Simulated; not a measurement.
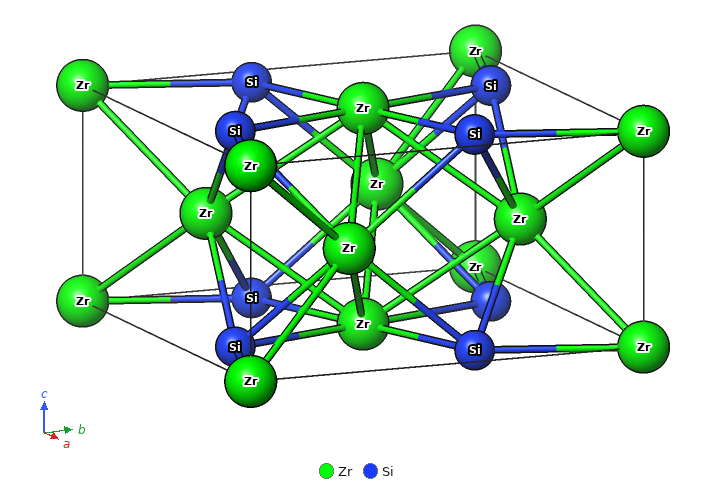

Shown here is a ball-and-stick view of the crystal, taken slightly off an axis. The lines enclose the conventional unit cell; boundary atoms appear with their images. Cell: a = 7.07 Å, b = 7.07 Å, c = 3.64 Å, α = 90.00°, β = 90.00°, γ = 90.00°.

Starting structure: a structure listed in the Materials Project. Earlier steps of the study may have refined or changed the cell and positions. The program was used for an electronic-structure calculation on it.

Describe the crystal.

Formula: Zr3Si2. It belongs to space group P4/mbm (No. 127) and has a primitive tetragonal lattice. The cell has 10 atoms, namely 6 Zr, 4 Si. Neighbours within bonding distance: Zr 10 to 12 (mean 10.7) and Si 9. Some metal-metal contacts may not be counted.

The calculation used an electronic-structure code, DFT PBEsol, scalar-relativistic, plane waves, PAW, with E_cut = 420 eV, a 6×6×10 grid in reciprocal space, Gaussian smearing of 0.1 eV, no spin polarisation.

Predict the gap.

No gap: in this calculation bands cross the Fermi level.

List the Bader charges.

Zr +0.77 to +1.03 e; Si -1.42 e.

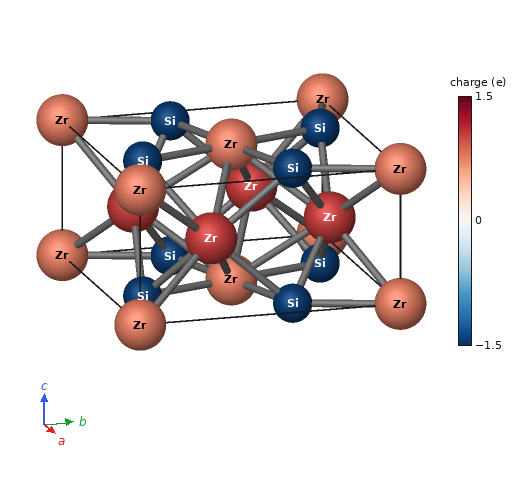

The atoms coloured by those charges. The run's cell of 10 atoms is drawn.

Is this an equilibrium geometry for the method given?

Yes. The largest force is 0.01 eV/Å. The pressure is 0.0 GPa, close to zero.

Run time: the PBEsol single point behind this (10 atoms in its input) took 2.1 min on 2 threads of Arm Neoverse V1, with a peak memory of 1.2 GiB. The command was `dft run input.yaml --threads 2 --pin off --max-ram 5120MiB --backend cpu --events-out ev --progress --plain --runs-dir out`. The host was shared, and the program was a development build.
